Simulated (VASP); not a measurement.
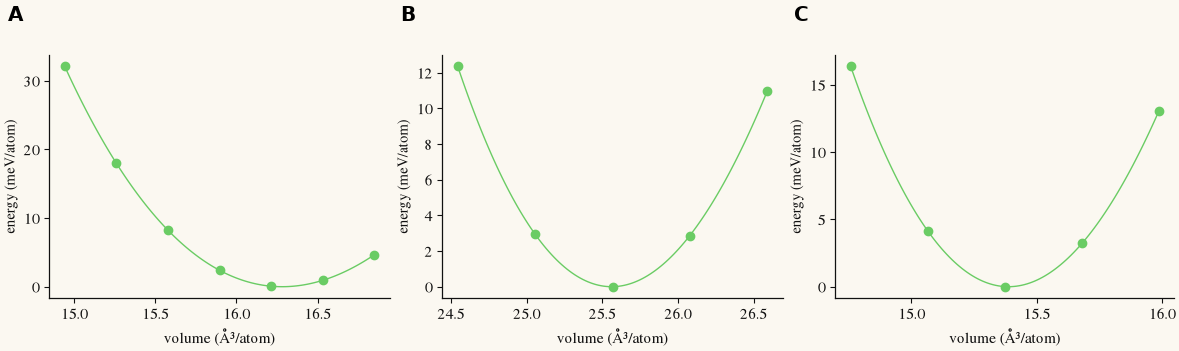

Each panel shows the energy against volume for one of these solids: Al, P6_3/mmc (No. 194); NbTe₂, P-3m1 (No. 164); TiMo, Cmmm (No. 65).

Calculation (VASP 6.6.1): plane-wave DFT, no spin polarisation; energies at scaled volumes of the given cell, shape and fractions fixed, counted from the fit's minimum, third-order Birch-Murnaghan fit. Level: PBEsol.

Question: Match the panels to the solids.

Answer: A is Al (energy from 0.07 meV/atom to 32.09 meV/atom, V0 16.28 Å³/atom, B0 80 GPa); B is NbTe₂ (energy from 0.00 meV/atom to 12.35 meV/atom, V0 25.56 Å³/atom, B0 91 GPa); C is TiMo (energy from 0.01 meV/atom to 16.36 meV/atom, V0 15.39 Å³/atom, B0 190 GPa).

For Al, limits of the calculation: the atomic fractions, and in a volume scan the shape, are frozen while scaling, which makes layered, chain and framework solids too stiff.

For NbTe₂, limits of the calculation: the atomic fractions, and in a volume scan the shape, are frozen while scaling, which makes layered, chain and framework solids too stiff.

For TiMo, limits of the calculation: the atomic fractions, and in a volume scan the shape, are frozen while scaling, which makes layered, chain and framework solids too stiff.

Wall times: PBEsol single point (4 atoms), 38 s; PBEsol equation of state (19 runs, 2 to 4 atoms), 35 s to 5.1 min each. They ran on one MPI rank of various AMD EPYC and Intel Xeon processors. Launch command: `mpirun -np 1 vasp_std > vasp.out`. This isn't a like-for-like benchmark. The hosts were shared, so the times are rough.
